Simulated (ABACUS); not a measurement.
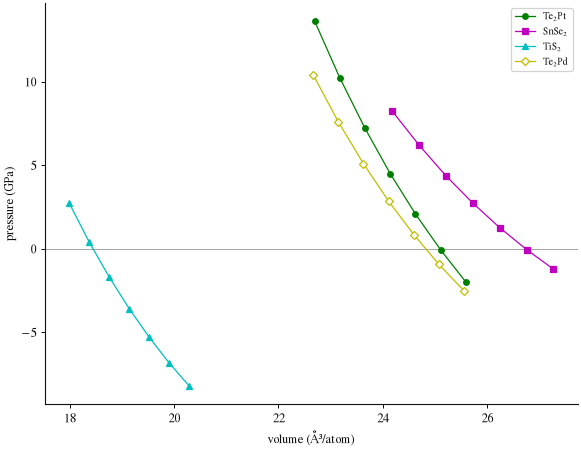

Pressure against volume, with one curve for each compound, for SnSe₂, Te₂Pd, Te₂Pt and TiS₂ (all in space group P-3m1 (No. 164)).

Settings that differ: Te2Pt: density cutoff 4570 eV, wave cutoff 1140 eV, k mesh 8×8×5; SnSe2: density cutoff 4730 eV, wave cutoff 1180 eV, k mesh 8×8×5; TiS2: density cutoff 4570 eV, wave cutoff 1140 eV, k mesh 9×9×5; Te2Pd: density cutoff 4520 eV, wave cutoff 1130 eV, k mesh 8×8×5.

The fitted equilibrium volumes, smallest first, are TiS₂ 18.445, Te₂Pd 24.820, Te₂Pt 25.097, SnSe₂ 26.735 Å³/atom. The fitted bulk moduli, smallest first, are SnSe₂ 64.7, Te₂Pd 91.8, TiS₂ 104.3, Te₂Pt 105.8 GPa. For Te₂Pt, the pressure falls from 13.62 GPa at volume 22.69 Å³/atom to −1.99 GPa at 25.59 Å³/atom, and changes sign near 25.09 Å³/atom. For SnSe₂, the pressure falls from 8.23 GPa at volume 24.18 Å³/atom to −1.22 GPa at 27.27 Å³/atom, and changes sign near 26.74 Å³/atom. For TiS₂, the pressure falls from 2.73 GPa at volume 17.99 Å³/atom to −8.21 GPa at 20.29 Å³/atom, and changes sign near 18.45 Å³/atom.

Computed with ABACUS 3.10.1: DFT in plane waves or numerical atomic orbitals with pseudopotentials, no spin polarisation; energies at scaled volumes of the given cell, shape and fractions fixed, counted from the fit's minimum, third-order Birch-Murnaghan fit. Level: PBEsol.

occupations Fermi–Dirac; smearing width 0.05 eV; potentials PseudoDojo NC SR 0.4.1 PBEsol standard.

Caveats: spin-orbit coupling left out, heavy elements (Te2Pt); shape and atomic fractions are frozen while scaling, which makes layered, chain and framework solids too stiff.

Run times: 32 timed runs behind this (PBEsol equation of state; inputs of 3 atoms) took 16 s to 8.2 min of wall time each (median 29 s), on 4 MPI ranks of various AMD EPYC and Intel Xeon processors. Launch command: `OMP_NUM_THREADS=1 mpirun -np 4 abacus > log`. The hosts were shared with other jobs, which can slow a run.
